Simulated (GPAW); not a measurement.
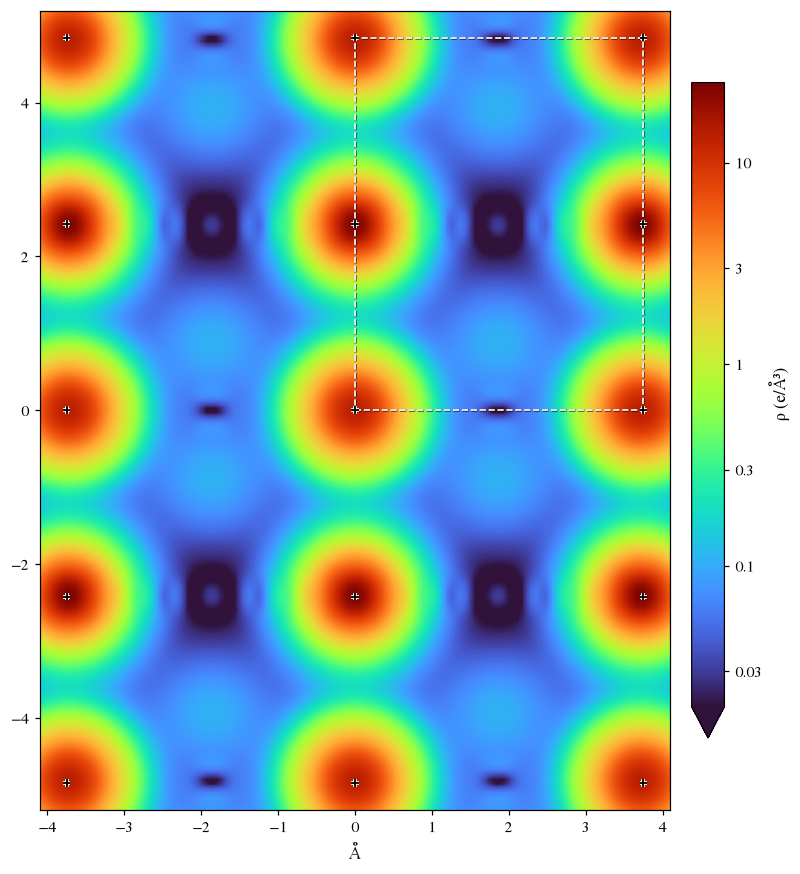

The valence electron density on a plane through atoms (crosses mark nuclei in the plane).

Method: Kohn-Sham DFT of a periodic cell, PBE, GPAW PAW data sets (gpaw-data 1.2.1) (GPAW).

Candidates:
A. CaF₂, a = 3.02 Å, b = 3.75 Å, c = 3.79 Å, α = 90.00°, β = 90.00°, γ = 90.00°. Space group Pmmm; a cell that goes back to a database of computed crystals (as listed there, or changed since), not necessarily the ambient phase.
B. C, a = 4.26 Å, b = 4.26 Å, c = 1.28 Å, α = 90.00°, β = 90.00°, γ = 90.00°. Space group P4/mmm; a generated structure, not necessarily the stable one.
C. Si, a = 2.49 Å, b = 2.51 Å, c = 2.66 Å, α = 61.98°, β = 88.19°, γ = 88.45°. Space group P-1; a cell that goes back to a database of computed crystals (as listed there, or changed since), not necessarily the ambient phase; computed pressure about 4 GPa in this cell.

Q: Which system is this?

A: Candidate A: CaF₂ on the (101) plane of the conventional cell, which holds Ca and F. Ca–F (2.42 Å): the density is about 0.19 e/Å³ at the midpoint.

Timing: 3 timed runs behind this (PBE single point) took 17 to 55 s of wall time each, on one thread of Arm Neoverse V1 or Arm Neoverse V2. The hosts were shared, so the times are rough.
